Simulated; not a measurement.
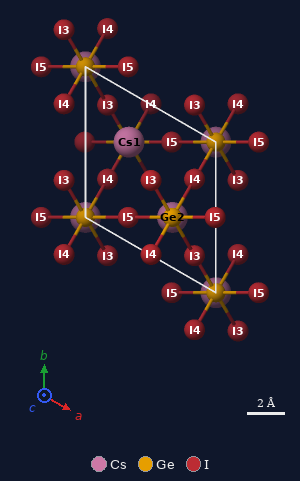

Solid CsGeI3 (R3m): the cell is strained along y alone, with the atoms kept at their fractional coordinates. x, y and z are the Cartesian axes of the input. The picture shows the reference cell. The picture is a ball-and-stick view of the conventional cell (3 times the calculation's cell), seen along the c axis. Lengths and directions refer to the drawn axes.

The calculation used DFT LDA, scalar-relativistic, plane waves, PAW. Settings: plane-wave cutoff 420 eV; k-point mesh 6 × 6 × 6; occupations gaussian; smearing width 0.05 eV; no spin polarisation. Energies (free energies at the smearing named) are counted from the cell as listed in its source, which wasn't relaxed.

Input file:
```yaml
crystal:
  lattice:
    - [4.1790992358, 2.4128040687, 3.5366]
    - [-4.1790992358, 2.4128040687, 3.5366]
    - [0.0, -4.8256081375, 3.5366]
  atoms:
    - { symbol: Cs, position: [0.01, 0.01, 0.01] }
    - { symbol: Ge, position: [0.53943, 0.53943, 0.53943] }
    - { symbol: I, position: [0.50693, 0.99874, 0.50693] }
    - { symbol: I, position: [0.50693, 0.50693, 0.99874] }
    - { symbol: I, position: [0.99874, 0.50693, 0.50693] }
basis:
  ecutwfc: 420
kpoints:
  mp_grid: { grid: [6, 6, 6] }
hamiltonian:
  xc: lda
scf:
  occupations: { method: gaussian, width: 0.05 }
output:
  forces: true
  stress: true
  eigenvalues: true
  write_density: true
  write_potential: true
  elf: true
  volumetric_format: npy
```

Run as
```bash
dft run input.yaml --threads 1 --pin off --max-ram 2560MiB --backend cpu --events-out ev --progress --plain --runs-dir out
```

> What energies does the calculation give (the strain: −0.0600, −0.0450, −0.0300, −0.0150, 0.0000, 0.0150, 0.0300, 0.0450, 0.0525, 0.0600)?

| strain | E − E(ref) (meV/atom) |
| --- | --- |
| −0.0600 | −4.0 |
| −0.0450 | −6.8 |
| −0.0300 | −6.8 |
| −0.0150 | −4.5 |
| 0.0000 | 0.0 |
| 0.0150 | 6.3 |
| 0.0300 | 14.3 |
| 0.0450 | 23.7 |
| 0.0525 | 28.8 |
| 0.0600 | 34.3 |

Of the computed points the lowest is at the strain −0.03, −6.8 meV/atom. The unrelaxed reference is under a pressure of −1.4 GPa, which tilts the curve. The distortion takes the space group from R3m to Cm. At the strain −0.06 the cell of the drawing goes b 8.358 → 7.985 Å, γ 120.0° → 121.6°.

The computed profile:

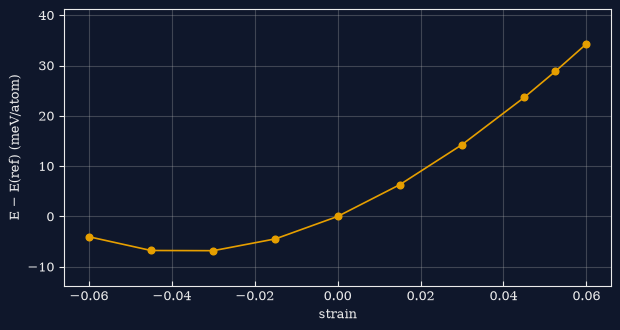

Time and hardware: 10 of the runs behind this (LDA single point; inputs of 5 atoms) needed 46 to 55 s of wall time each (median 52 s), on one thread of Arm Neoverse V1 or Arm Neoverse V2. The hosts were shared, and the program was a development build.
